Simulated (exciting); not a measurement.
# Ca: 7 runs along one coordinate

System: Ca (1 atom in the cell).
Method: Kohn-Sham DFT of a periodic cell, PBEsol, all-electron LAPW+lo, shipped species files, no spin polarisation (exciting sodium).

The 7 runs differ only in the geometry, by an even scaling of the cell at fixed fractional positions. The structure derives from an entry of the Crystallography Open Database.

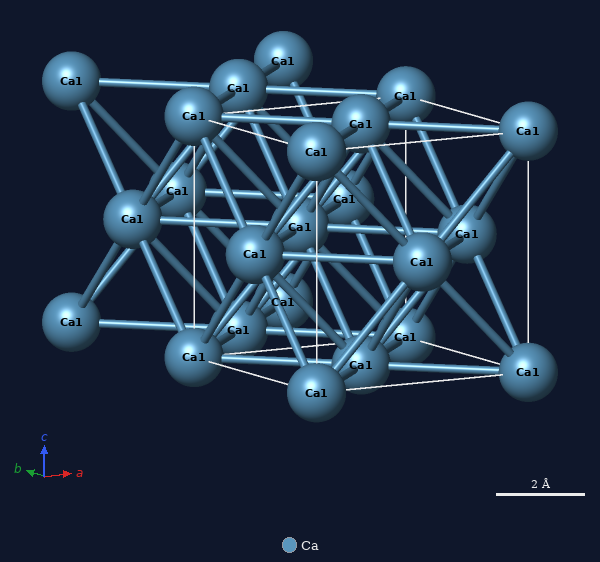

Figure 1. The structure of run 4 (ball-and-stick view of the cell 4 times as large as that of the calculation, set on its symmetry axes, repeated 1 × 2 × 1, seen at an oblique angle; atoms are numbered from 1 in the order of the input). An atom can appear more than once, as a periodic image.

## Input of run 4
```
<input>
  <title>Ca</title>
  <structure speciespath="./" tshift="false">
    <crystal scale="1">
      <basevect>0.000000000000 5.280272737429 5.280272737429</basevect>
      <basevect>5.280272737429 0.000000000000 5.280272737429</basevect>
      <basevect>5.280272737429 5.280272737429 0.000000000000</basevect>
    </crystal>
    <species speciesfile="Ca.xml" rmt="2.2">
      <atom coord="0.000000000000 0.000000000000 0.000000000000"/>
    </species>
  </structure>
  <groundstate do="fromscratch" ngridk="8 8 8" rgkmax="8.5" gmaxvr="14" lmaxapw="10" lmaxmat="10" lmaxvr="8" xctype="GGA_PBE_SOL" stype="Fermi Dirac" swidth="0.00183747" nempty="8" ValenceRelativity="iora*" epsengy="1e-05" epspot="1e-05" maxscl="60" tforce="true" outputlevel="normal"/>
</input>
```

Command:
```bash
OMP_NUM_THREADS=1 exciting_smp
```

Run 3 has the same physical settings and fractional positions; its lattice vectors (Å) are:
```
   0.000000    2.775446    2.775446
   2.775446    0.000000    2.775446
   2.775446    2.775446    0.000000
```

## Results, with one run withheld

```csv
run,volume per atom (Å³),"free energy per atom, from the lowest run given (meV)"
1,41.014,0.00
2,41.886,2.03
3,42.759,?
4,43.632,11.43
5,44.504,18.52
6,45.377,26.94
7,46.250,36.58
```

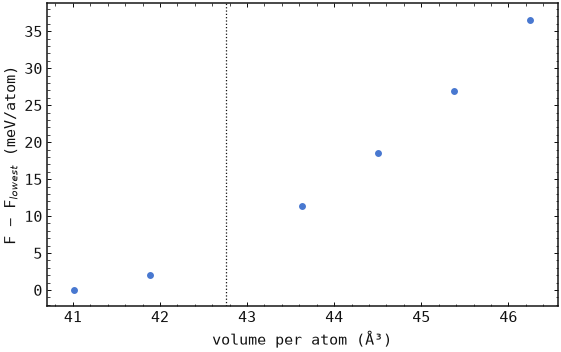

Figure 2. Free energy per atom of the runs given; the dotted line marks run 3.

Estimate the energy of run 3 from the others.

A cubic polynomial in V^(−2/3) (the Birch–Murnaghan form), fitted to the 6 runs given, misses them by at most 0.02 meV per atom. With x = V^(−2/3) − 0.08059 Å⁻², it reads F = 12.021 − 6030.9 x + 7.4293e+05 x² − 3.2557e+05 x³ (meV per atom). At run 3 it gives 5.89 meV per atom, and the run itself gives 5.84. The fit has no minimum inside this range.

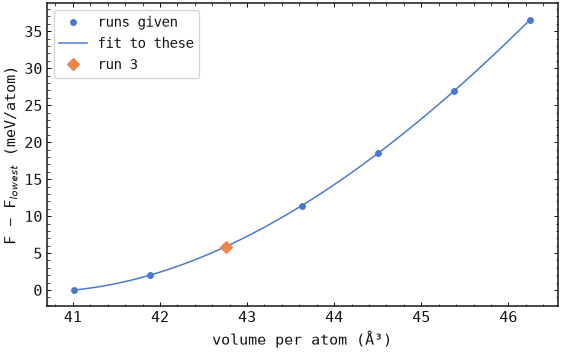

Figure 3. The fit and the withheld run.

## Some lines of the output (run 3)
```
[...]
 DOS at Fermi energy (states/Ha/cell)       :        40.30684338
 Absolute change in total energy   (target) :  0.248230E-03  ( 0.100000E-04)
 Total energy                               :      -679.54902678
 Fermi energy                               :         0.11640973
 DOS at Fermi energy (states/Ha/cell)       :        40.30684879
 Absolute change in total energy   (target) :  0.259643E-04  ( 0.100000E-04)
 Total energy                               :      -679.54903250
 DOS at Fermi energy (states/Ha/cell)       :        40.30681225
 Absolute change in total energy   (target) :  0.571435E-05  ( 0.100000E-04)
 Total energy                               :      -679.54903198
 DOS at Fermi energy (states/Ha/cell)       :        40.30679730
 Absolute change in total energy   (target) :  0.523200E-06  ( 0.100000E-04)
 Total energy                               :      -679.54903179
 DOS at Fermi energy (states/Ha/cell)       :        40.30679628
```

Wall-clock times: PBEsol single point, 24 s; PBEsol equation of state (6 runs), 21 to 32 s each. They ran on one thread of AMD EPYC 7R43 (Zen 3). This isn't a like-for-like benchmark. The hosts were shared with other jobs.
